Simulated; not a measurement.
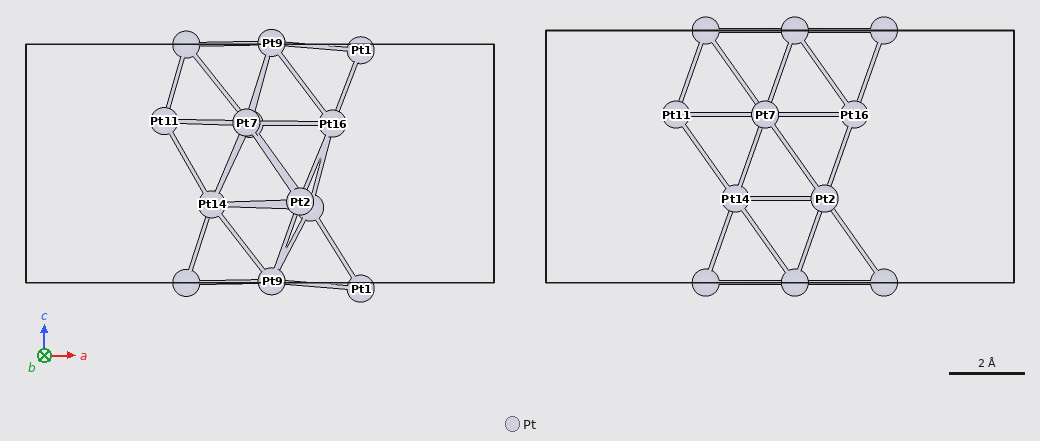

Two geometries of a wire of composition Pt, drawn at one scale. One is the start of a relaxation, the other its converged end. The picture is a ball-and-stick view of the cell of the calculation, with the vacuum cut short, seen along the b axis.

The calculation used DFT PBEsol, scalar-relativistic, plane waves, PAW. Settings: plane-wave cutoff 420 eV; k-point mesh 1 × 1 × 8; occupations gaussian; smearing width 0.05 eV; no spin polarisation; cell relaxed at fixed a, b, alpha, beta, gamma; force threshold 0.02 eV/Å; at most 45 steps.

**Which of the two is the end point?**

The left one is the relaxed one. Case: wire along [1 1 1], 16 atoms a period. The largest moves relative to the centre of the atoms, 0.23 Å, are those of Pt atoms. Along the periodic axis the drawn cell goes c 6.786 → 6.416 Å (−5.5 %). Near-neighbour distances that change, for instance: Pt–Pt 2.771 → 3.026 Å, Pt–Pt 2.771 → 2.528 Å, Pt–Pt 2.771 → 2.570 Å, Pt–Pt 2.771 → 2.959 Å. Among the angles between lasting bonds that change: Pt–Pt–Pt 90.0° → 99.7°, Pt–Pt–Pt 60.0° → 67.0°, Pt–Pt–Pt 120.0° → 126.4°. The energy falls by 2.837 eV per cell of the calculation in 7 accepted moves (11 points after the start). Largest force component: 2.1 eV/Å at the start, 0.017 eV/Å at the end. The line search rejected the trial steps at points 4, 6 of the run, counted from 0. At 2 points the geometry stayed and the basis and grid were re-selected for the new cell (energy shift of 7.5 meV per cell of the calculation at most each time). Cost: 13 min on 4 threads of Arm Neoverse V2, with other jobs on the host, peak memory 4.1 GiB.
